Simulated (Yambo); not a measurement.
System: CsCl-type TlCl, space group Pm-3m, 2 atoms in the cell; cubic a = 3.834 Å. Starting point: PBEsol, PseudoDojo 0.4.1 SR PBEsol standard, no spin polarisation, no spin-orbit coupling, 6×6×6 k mesh, 844 eV cutoff, fixed occupations (Yambo 5.3.0). Many-body step: HF with cutoff of exchange and Vxc 62 Ry.

In PBEsol the smallest gap over these k points is 1.94 eV, with direct gaps of 1.94 eV at X and 9.16 eV at Γ.

### What does HF give?

Over the k points that were corrected, the smallest gap goes from 1.94 eV in PBEsol (direct at X) to 7.61 eV in HF (direct at X), a change of +5.67 eV (+292 %). Counted from the valence top, the lowest empty level moves by +5.67 eV at X and +7.67 eV at Γ: a spread of 2.00 eV on a mean of 6.67 eV, so one scissor shift doesn't describe this level. Only two empty levels a point were corrected, so a higher one could drop under them. The top filled level also moves against the valence top, by −1.59 eV at Γ.

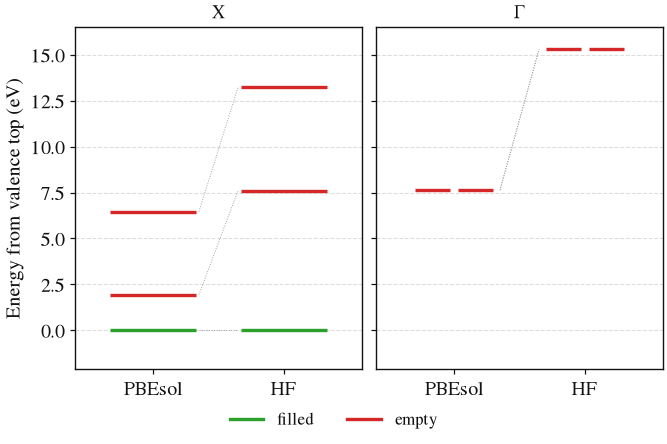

Levels at X and Γ in PBEsol and in HF, each set counted from its own valence top. Only the states that were corrected are drawn, so degenerate partners can be missing.

| k point | PBEsol direct gap (eV) | HF direct gap (eV) |
| --- | --- | --- |
| X | 1.94 | 7.61 |
| Γ | 9.16 | 18.42 |

Hartree-Fock has no screening and overstates gaps by far. The potentials hold a filled d shell without the s and p states of that shell, which can shift GW gaps by tenths of an eV, either way. Spin-orbit coupling is left out, which matters for Tl.

Cost: the Yambo run behind this (2 atoms in its input) took 4.3 s on one thread of Arm Neoverse V1. The host was shared, so the time is rough. The ground-state run before it isn't counted.
